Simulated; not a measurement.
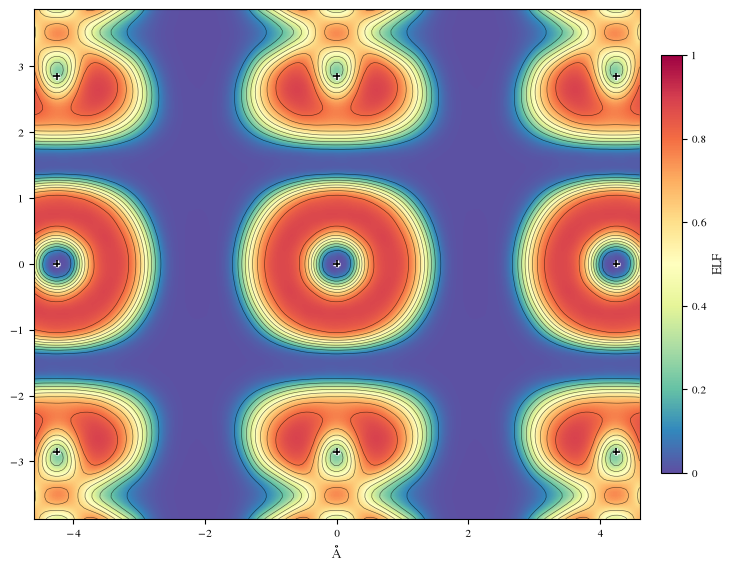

The ELF on a plane through atoms (crosses mark nuclei in the plane).

The calculation used DFT, PBE, PAW with the program's default frozen-core files, scalar-relativistic.

Candidates:
A. NbPd₃, a = 3.87 Å, b = 3.87 Å, c = 7.96 Å, α = 90.00°, β = 90.00°, γ = 90.00°. Space group I4/mmm; computed pressure about 10 GPa in this cell; computed without spin polarisation.
B. RbO₂, a = 4.25 Å, b = 4.25 Å, c = 7.04 Å, α = 90.00°, β = 90.00°, γ = 90.00°. Space group I4/mmm; computed without spin polarisation.

**Which system is this?**

Candidate B: RbO₂ on the (010) plane of the conventional cell, which holds Rb and O. Rb–O (2.85 Å): the ELF is about 0.05 at the midpoint (no localised pair shows between them).

Of two timed runs behind this (inputs of 3 to 4 atoms), the shorter needed 29 s of wall time and the longer 49 s, on one thread (processor not recorded). The program was a development build.
